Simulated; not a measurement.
The coordinates of a crystal:

```xyz
2
Lattice="3.1493 0.0000 0.0000 0.0000 3.1493 0.0000 0.0000 0.0000 3.2805" Properties=species:S:1:pos:R:3 pbc="T T T"
Ta    0.0000    0.0000    0.0000
Ta    1.5746    1.5746    1.6403
```

> Give a crystallographic description of this input.

The element is tantalum. The lattice is body-centred tetragonal and the space group I4/mmm (No. 139). The cell holds two atoms.

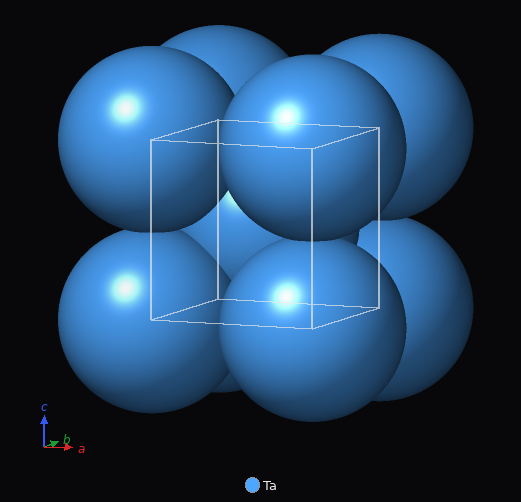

This space-filling model is shown slightly off an axis. The parallelepiped is the conventional unit cell. Colours: tantalum blue.

The cell started as a structure as deposited in the Crystallography Open Database. The cell was then strained or its atoms displaced on purpose. It was run through an electronic-structure code as a DFT input.

At this level of theory the run's own cell isn't at rest (compressed, at 20 GPa), so its distances can differ from those at equilibrium, the more so the softer the solid.

Run time: the PBEsol single point behind this took 5.2 s on 2 threads of Arm Neoverse V2, with a peak memory of 0.47 GiB. Launch command: `dft run input.yaml --threads 2 --pin off --max-ram 5120MiB --backend cpu --events-out ev --progress --plain --runs-dir out`. The host was shared, and the program was a development build.
